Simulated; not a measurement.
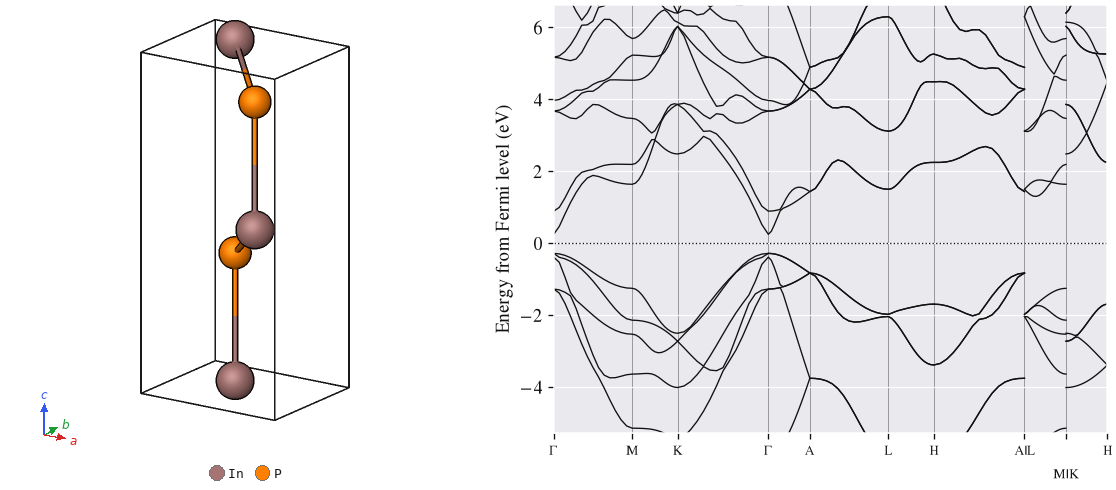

Band structure, beside the structure. Energies are counted from the Fermi level.

The input:

```yaml
crystal:
  lattice:
    - [4.1681106533, 0.0, 0.0]
    - [-2.0840553266, 3.6096897115, 0.0]
    - [0.0, 0.0, 6.83999007]
  atoms:
    - { symbol: In, position: [0.3333333333, 0.6666666667, 0.00019625] }
    - { symbol: In, position: [0.6666666667, 0.3333333333, 0.50019625] }
    - { symbol: P, position: [0.3333333333, 0.6666666667, 0.37480475] }
    - { symbol: P, position: [0.6666666667, 0.3333333333, 0.87480475] }
hamiltonian:
  xc: blyp
  pseudopotentials: { kind: paw }
kpoints:
  mp_grid: { grid: [7, 7, 4] }
  band_path:
    path:
      - [[0.0, 0.0, 0.0], [0.5, 0.0, 0.0], [0.3333333333, 0.3333333333, 0.0], [0.0, 0.0, 0.0], [0.0, 0.0, 0.5], [0.5, 0.0, 0.5], [0.3333333333, 0.3333333333, 0.5], [0.0, 0.0, 0.5]]
      - [[0.5, 0.0, 0.5], [0.5, 0.0, 0.0]]
      - [[0.3333333333, 0.3333333333, 0.0], [0.3333333333, 0.3333333333, 0.5]]
    npoints: 14
scf:
  occupations: { method: fermi_dirac, width: 0.05 }
  n_extra_bands: 10
output:
  forces: true
  stress: true
  eigenvalues: true
  fatbands: false
```

System: wurtzite InP, space group P6_3mc (No. 186), 4 atoms in the cell.

Computed with an electronic-structure code: BLYP, built-in PAW, no spin polarisation, no spin-orbit coupling, 7×7×4 k mesh, 420 eV cutoff.

**Is there a gap? Give its size, its kind and where the band edges lie.**

The bands leave a gap. The gap along this path is 0.53 eV and direct: both edges lie at Γ.

**How much do the top valence band and the lowest conduction band disperse along the path?**

The top valence band spans 2.3 eV and the lowest conduction band 2.8 eV.

Spin-orbit coupling is left out, which matters for In. The PAW data sets were made with another functional. LDA, GGA and most meta-GGA functionals understate gaps. The cell is at 5 GPa in this functional. The usual form of InP is zincblende.

Run time: the BLYP band structure behind this (4 atoms in its input) took 11 s of wall time on 2 threads of Intel Xeon at 2.7 GHz, with a peak memory of 0.47 GiB. The command was `dft run input.yaml --threads 2 --pin off --max-ram 5632MiB --backend cpu --events-out ev --progress --plain --runs-dir out`. The host was shared, and the program was a development build.
